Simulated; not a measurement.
A structure file:

```
B N
1.0
     2.54101    0.00000    0.00000
    -1.27051    2.20058    0.00000
     0.00000    0.00000    4.20330
B N
2 2
Cartesian
  1.2705 0.7335 0.0011
  0.0000 1.4671 2.1028
  1.2705 0.7335 1.5751
  0.0000 1.4671 3.6768
```

### What does this file describe?

Its composition is BN. The symmetry is that of P6_3mc (No. 186), on a primitive hexagonal lattice. Among the common structure types it is wurtzite. The cell has 4 atoms, namely 2 B, 2 N. B is linked to four N in a tetrahedral arrangement at 1.56 to 1.57 Å. The coordination shell of N holds four B in a tetrahedral arrangement at 1.56 to 1.57 Å. The bonds build a three-dimensional framework.

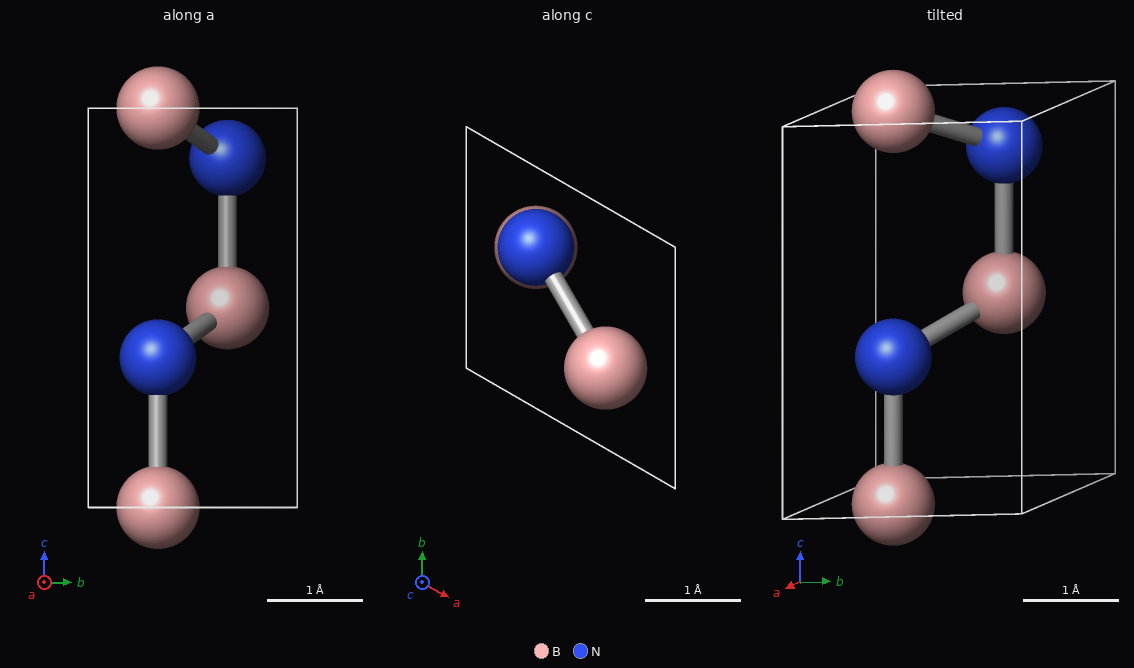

View along the a axis, along the c axis and slightly off an axis, drawn as a ball-and-stick model. Atoms at the boundary of the conventional unit cell (the box) are drawn once for each face, edge or corner they touch. Colours: boron pink, nitrogen blue.

The initial geometry was a structure listed in the Materials Project. Earlier steps of the study may have refined or changed the cell and positions. The program was used for an electronic-structure calculation on it.

Time and hardware: a run of the PBEsol single point behind this (12 atoms in its input) took 1.4 s (wall time) on 2 threads of Intel Xeon 6975P-C (Granite Rapids), with a peak memory of 0.39 GiB. Launch command: `dft run input.yaml --threads 2 --pin off --max-ram 5120MiB --backend cpu --events-out ev --progress --plain --runs-dir out`. The host was shared, and the program was a development build.
